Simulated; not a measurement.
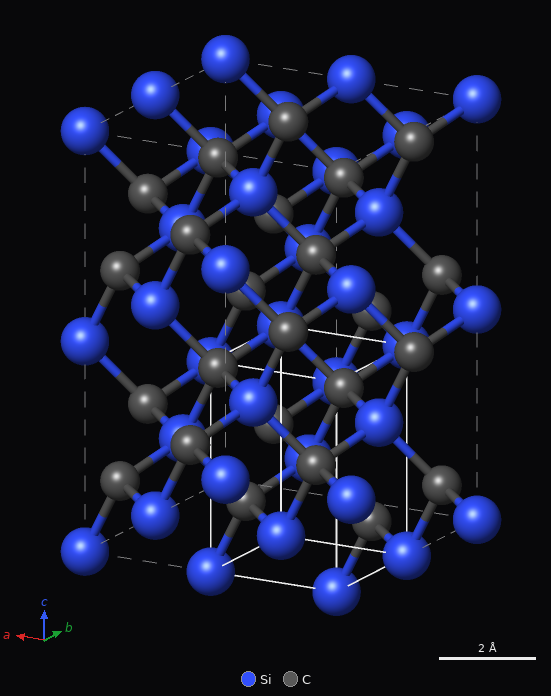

The image is a ball-and-stick drawing of a crystal, viewed from a general direction. One conventional unit cell is drawn solid; the view covers 2×2×2 cells. Cell: a = 3.020 Å, b = 3.020 Å, c = 4.599 Å, α = 90.00°, β = 90.00°, γ = 90.00°.

- Formula: SiC.
- It belongs to space group I-4m2 (No. 119) and has a body-centred tetragonal lattice.
- Counting shared atoms by their share gives 2 Si, 2 C, or 4 atoms.
- Si sits among four C in a tetrahedral arrangement at about 1.9 Å. The C atoms are each bonded to four Si in a tetrahedral arrangement at about 1.9 Å.
- The bonds build a three-dimensional framework.

The structure was taken from a structure as deposited in the Crystallography Open Database. The cell was then strained or its atoms displaced on purpose. It was run through an electronic-structure code as a DFT input.

Timing: the PBE single point behind this (2 atoms in its input) took 5.2 s of wall time on 2 threads of Intel Xeon at 2.5 GHz (Skylake/Cascade Lake), with a peak memory of 0.32 GiB. The host was shared, so the time is rough. The program was a development build.
